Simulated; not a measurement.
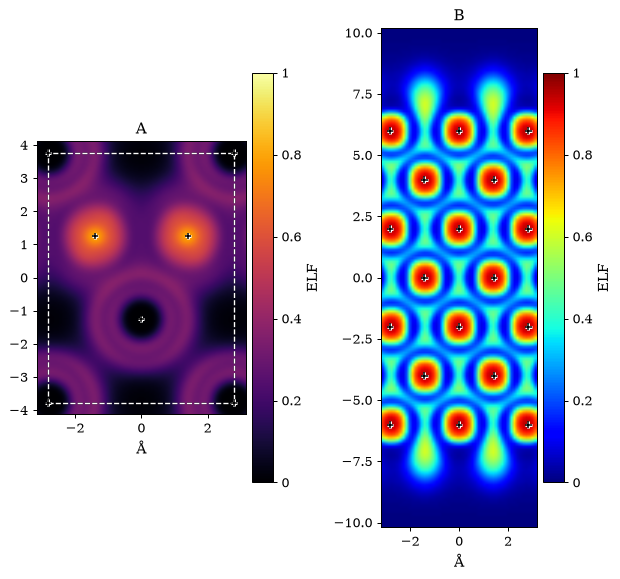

The electron localisation function of 2 systems, each on a plane through atoms (crosses mark nuclei in the plane).

These are results of an electronic-structure code, DFT r2SCAN, scalar-relativistic, plane waves, PAW, not measurements.

System 1: Cr (slab), the (11̄0) plane of the calculation cell, a cut from vacuum to vacuum. Not relaxed (largest force component 0.5 eV/Å); computed without spin polarisation.

System 2: SnAu, the (110) plane of the conventional cell. Space group P6₃/mmc.

```xyz
4
Lattice="4.3546 0.0000 0.0000 -2.1773 3.7712 0.0000 0.0000 0.0000 5.6091" Properties=species:S:1:pos:R:3 pbc="T T T"
Sn    0.0000    2.5141    1.4023
Sn    2.1773    1.2571    4.2068
Au    0.0000    0.0000    0.0000
Au    0.0000    0.0000    2.8045
```

Question: Match each panel to its system.

Answer: Panel A is system 2, SnAu: the plane holds Sn and Au. Au–Au (2.80 Å): the ELF is about 0.25 at the midpoint; no shared electron pair shows on this line. Panel B is system 1, Cr: the plane holds Cr. Cr–Cr (2.45 Å): the ELF is about 0.25 at the midpoint (no shared electron pair shows on this line).

Wall time of the runs: r2SCAN cell relaxation (4 atoms), 25 s; r2SCAN single point (7 atoms), 30 s. They ran on 2 threads of AMD EPYC 9R45 (Zen 5). The times give a sense of scale, and aren't a controlled comparison. The hosts were shared, so the times are rough. The program was a development build.
